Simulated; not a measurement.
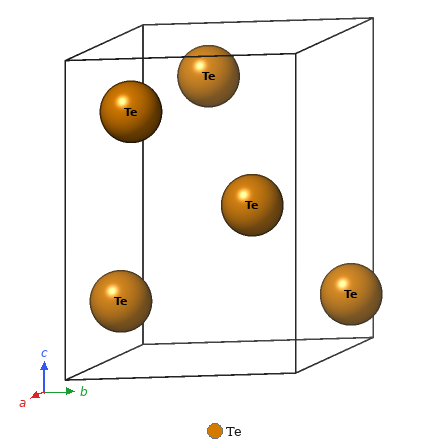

System: Te, space group P3_221 (No. 154). The picture shows the conventional cell.

Structure:
```cif
data_structure
_symmetry_space_group_name_H-M 'P 1'
_symmetry_Int_Tables_number 1
_cell_length_a 4.3181
_cell_length_b 4.3181
_cell_length_c 5.9667
_cell_angle_alpha 90.000
_cell_angle_beta 90.000
_cell_angle_gamma 120.000
_cell_volume 96.35
loop_
_atom_site_label
_atom_site_type_symbol
_atom_site_fract_x
_atom_site_fract_y
_atom_site_fract_z
_atom_site_occupancy
Te1 Te 0.28468 0.00000 0.16667 1
Te2 Te 0.00000 0.28468 0.83333 1
Te3 Te 0.71532 0.71532 0.50000 1
```

One of the inputs:
```
crystal:
  lattice:
    - [4.3181152242, 0.0, 0.0]
    - [-2.1590576121, 3.7395974806, 0.0]
    - [0.0, 0.0, 5.9667206007]
  atoms:
    - { symbol: Te, position: [0.2846813401, 0.0, 0.1666666667] }
    - { symbol: Te, position: [0.0, 0.2846813401, 0.8333333333] }
    - { symbol: Te, position: [0.7153186599, 0.7153186599, 0.5] }
basis:
  ecutwfc: 420
kpoints:
  mp_grid: { grid: [12, 12, 8] }
hamiltonian:
  xc: pbe
  dispersion: d3bj
scf:
  occupations: { method: gaussian, width: 0.1 }
output:
  forces: true
  stress: true
  eigenvalues: true
relax:
  adjacent_minimum: "off"
  f_tol: 0.005
  max_steps: 80
  cell: { stress_tol: 0.05 }
```

Computed with an electronic-structure code: third-order Birch-Murnaghan fit to density functional energies at scaled volumes of the given relaxed cell, shape and atoms relaxed at each volume (as far as symmetry leaves them free); energies count from the fitted minimum; plane waves with PAW datasets, Γ-centred k mesh. Level: PBE with D3(BJ), no spin polarisation.

- wave cutoff: 420 eV
- k mesh: 12×12×8
- occupations: Gaussian
- smearing width: 0.1 eV

Predict the energy above the minimum and pressure against volume. The volume takes the values 28.263, 29.226, 30.190, 31.153, 32.117, 33.080, 34.044, 35.329 Å³/atom.

A third-order Birch–Murnaghan fit gives V0 = 32.10 Å³/atom, B0 = 32.5 GPa. The energy above the minimum is 64.8 meV/atom at volume 28.263 Å³/atom and 25.4 meV/atom at 35.329 Å³/atom; the lowest computed point is at volume 32.117 Å³/atom (−0.1 meV/atom). The pressure falls from 6.15 GPa at volume 28.263 Å³/atom to −2.14 GPa at 35.329 Å³/atom, and changes sign near 32.1 Å³/atom.

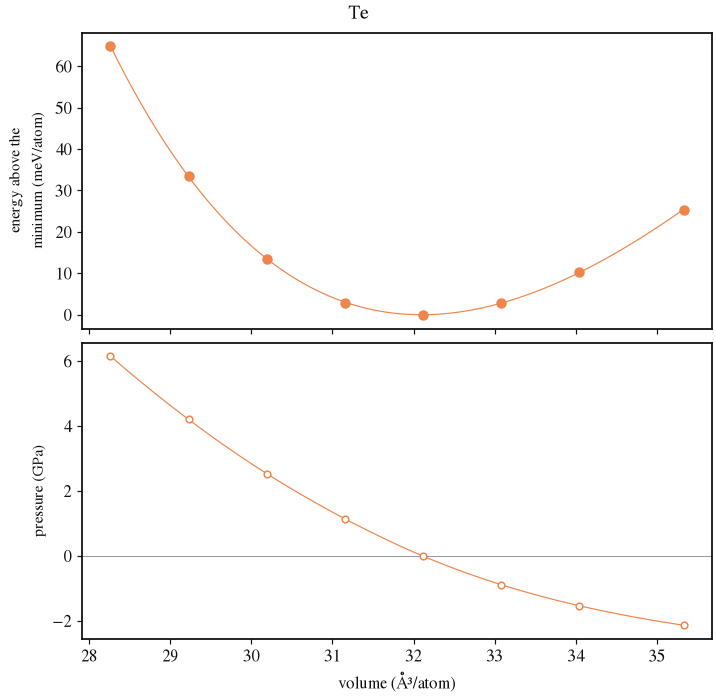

Note: a crossing between the sampled k points may be missed; the gap is small or closes, and spin-orbit coupling could change it.

Wall time of the runs with 3 atoms in the input, where recorded: PBE+D3(BJ) cell relaxation, 10 s on 4 threads of Intel Xeon at 2.3 GHz; PBE+D3(BJ) fixed-volume relaxation (7 runs), 44 to 78 s each on one thread (processor not recorded). This isn't a like-for-like benchmark. Some hosts were shared with other jobs. The program was a development build.
